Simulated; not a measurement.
## A series of single points on BaO

System: BaO (4 atoms in the cell).
Method: DFT PBE, scalar-relativistic, plane waves, PAW, no spin polarisation.

The 6 runs differ only in the geometry, by a strain of the cell at fixed fractional positions. Against run 3, the strain is εzz = η. The structure derives from a Materials Project entry.

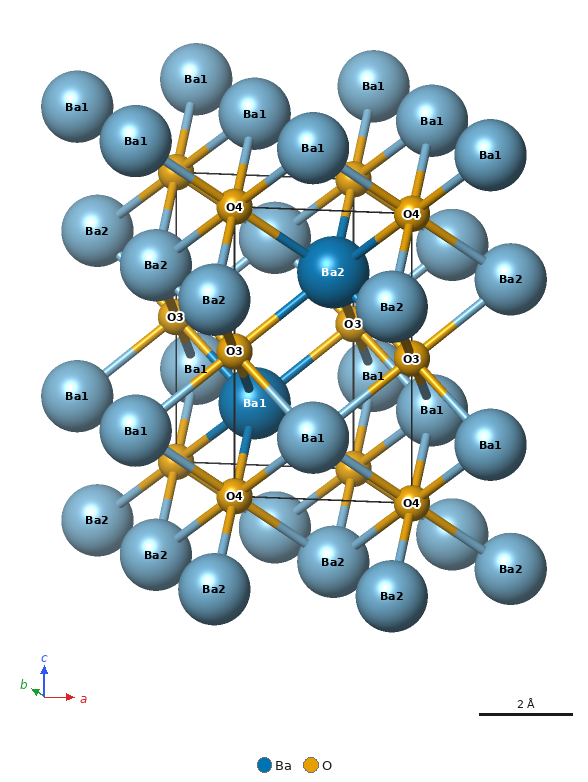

Figure 1. The structure of run 3 (ball-and-stick view of the cell of the calculation, seen slightly off an axis; neighbours outside the cell are drawn fainter; atoms are numbered from 1 in the order of the input).

**Input of run 3**
```yaml
crystal:
  lattice:
    - [3.9017, 0.0, 0.0]
    - [-1.95085, 3.3789713179, 0.0]
    - [0.0, 0.0, 6.3775]
  atoms:
    - { symbol: Ba, position: [0.3333333333, 0.6666666667, 0.25] }
    - { symbol: Ba, position: [0.6666666667, 0.3333333333, 0.75] }
    - { symbol: O, position: [0.0, 0.0, 0.5] }
    - { symbol: O, position: [0.0, 0.0, 0.0] }
basis:
  ecutwfc: 520.0
kpoints:
  mp_grid: { grid: [9, 9, 4] }
hamiltonian:
  xc: pbe
scf:
  occupations: { method: gaussian, width: 0.05 }
output:
  forces: true
  stress: true
  eigenvalues: true
```

Command:
```bash
dft run input.yaml --threads 1 --pin off --max-ram 2048MiB --backend cpu --events-out ev --progress --plain --runs-dir out
```

Lattice vectors (Å) and fractional positions of run 3:
```
   3.901700    0.000000    0.000000
  -1.950850    3.378971    0.000000
   0.000000    0.000000    6.377500
Ba  0.333333  0.666667  0.250000
Ba  0.666667  0.333333  0.750000
O   0.000000  0.000000  0.500000
O   0.000000  0.000000  0.000000
```

Run 5 differs from it as follows:
```diff
-    - [0.0, 0.0, 6.3775]
+    - [0.0, 0.0, 6.909]
```

**Results, with one run withheld**

| run | strain parameter η (%) | free energy per atom, from the lowest run given (meV) | pressure (GPa) | gap on the mesh (eV) |
| --- | --- | --- | --- | --- |
| 1 | −8.3324 | 135.71 | 6.59 | 1.97 |
| 2 | −4.1662 | 54.04 | 2.95 | 2.21 |
| 3 | 0.0000 | 9.92 | −0.13 | 2.38 |
| 4 | 4.1671 | 0.00 | −2.72 | 2.48 |
| 5 | 8.3340 | ? | ? | ? |
| 6 | 16.6664 | 146.52 | −7.98 | 2.44 |

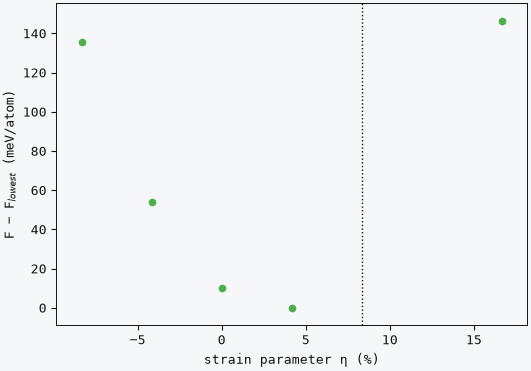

Figure 2. Free energy per atom of the runs given; the dotted line marks run 5.

What should run 5 give?

A cubic polynomial in the coordinate, fitted to the 5 runs given, misses them by at most 0.05 meV per atom. With x = η − 1.6670, it reads F = 1.9717 − 3.1239 x + 0.95531 x² − 0.0069711 x³ (meV per atom). At run 5 it gives 21.54 meV per atom, and the run itself gives 21.32. The fit has its minimum at η = 3.3324 %. The gap on the mesh lies between 1.97 eV (run 1) and 2.52 eV (run 5); run 5 has 2.52 eV. These are gaps of this functional on this mesh, which can miss the band edges; they aren't the measured gap.

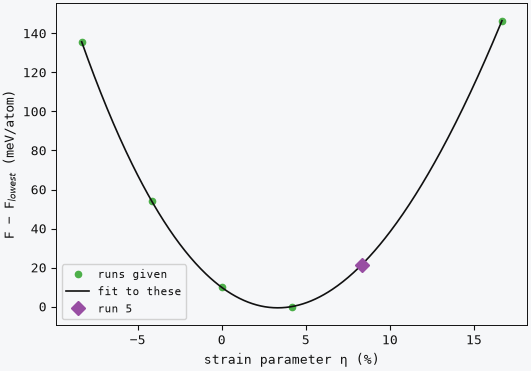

Figure 3. The fit and the withheld run.

**Output, shortened to warnings, some set-up lines, iterations and results (run 5)**
```
Basis set: ecut = 520 eV, 2443 PW (Γ), exchange–correlation on 60×60×108 points (8 copies of the dense FFT grid, shifted against one another)
Symmetry: 24 space group operations
k-points: 36 of 324
Initial density: superposition of atomic densities (neutral atoms: chi_scale 0, normalization atom), corrected by the library's trained network
[...]
SCF iter   1: F=—  HF=-13038.882925 eV  |F-HF|=—  |Δ(HF+E_count)|=         —  Δρ=2.40e-3  dr2=3.20e-3  ethr=1.77e-3  ⟨swp⟩=6.8  Hψ=4188  notcnv=0
SCF iter   2: F=—  HF=-13038.883486 eV  |F-HF|=—  |Δ(HF+E_count)|=   5.61e-4  Δρ=1.57e-3  dr2=1.53e-3  ethr=9.99e-6  ⟨swp⟩=2.1  Hψ=1453  notcnv=0
SCF iter   3: F=—  HF=-13038.883408 eV  |F-HF|=—  |Δ(HF+E_count)|=   7.73e-5  Δρ=7.12e-4  dr2=2.02e-4  ethr=4.79e-6  ⟨swp⟩=2.0  Hψ=936  notcnv=0
SCF iter   4: F=—  HF=-13038.883600 eV  |F-HF|=—  |Δ(HF+E_count)|=   1.92e-4  Δρ=1.71e-4  dr2=3.28e-5  ethr=6.30e-7  ⟨swp⟩=2.2  Hψ=1189  notcnv=0
SCF iter   5: F=—  HF=-13038.883614 eV  |F-HF|=—  |Δ(HF+E_count)|=   1.39e-5  Δρ=3.51e-5  dr2=1.86e-6  ethr=1.03e-7  ⟨swp⟩=2.0  Hψ=1052  notcnv=0
SCF iter   6: F=-13038.883616 eV  HF=-13038.883616 eV  |F-HF|=3.72e-8  |Δ(HF+E_count)|=   1.92e-6  Δρ=5.63e-6  dr2=2.78e-8  ethr=3.13e-10  ⟨swp⟩=4.2  Hψ=3998  notcnv=0
SCF 1 converged in 6 iterations: F = -13038.883616 eV  dr2 = 2.78e-8
SCF converged after 6 iterations
Free energy (F): -13038.883616 eV
Harris-Foulkes:  -13038.883616 eV  (|F-HF|=3.72e-8)
Internal energy: -13038.883616 eV  (E = F + TS)
E sigma→0 (E₀):  -13038.883616 eV
Fermi energy:    9.086905 eV
--- Per-component energies (eV) ---
  E_band       = -56.221937
  E_kinetic    = 684.043698
  E_local      = -1187.614059  (includes V_loc(G=0)·N_el)
  E_nonlocal   = 209.840329
  E_hartree    = 420.608368
  E_xc         = -486.085779
  E_vxc        = -462.563914  (∫ρ·V_xc dr)
  E_paw        = -10766.329432  (= ΣΔE_a)
  E_vpaw       = -141.147412  (= ΣTr[D̂ρ^β])
  E_aug_tail   = 0.001480  (compensation charges beyond the density's cutoff)
  E_ewald      = -1913.348222
  E_smearing   = -0.000000  (= −TS)
  E_closure    = -0.000000  (closes the sum)
  Σ components = -13038.883616   (vs F -13038.883616, Δ=0.00e0)
--- Forces (eV/Å), atoms counted from 1 ---
  atom   1  Ba     0.00000000     0.00000000     0.00000000
  atom   2  Ba    -0.00000000    -0.00000000     0.00000000
  atom   3  O      0.00000000     0.00000000     0.00000000
  atom   4  O      0.00000000    -0.00000000     0.00000000
  max |Σ_I F_I| component: 1.16e-18 eV/Å
--- Stress (GPa, compression-positive) ---
       -3.990561       0.000000       0.000000
        0.000000      -3.990561       0.000000
        0.000000       0.000000      -6.585760
  P = ⅓ Tr σ = -4.8556 GPa (-48.556 kbar)
```

Cost: 6 timed runs behind this (PBE single point; inputs of 4 atoms) needed 5.3 to 6.6 s of wall time each (median 5.6 s), on one thread of Arm Neoverse V1. The hosts were shared, so the times are rough. The program was a development build.
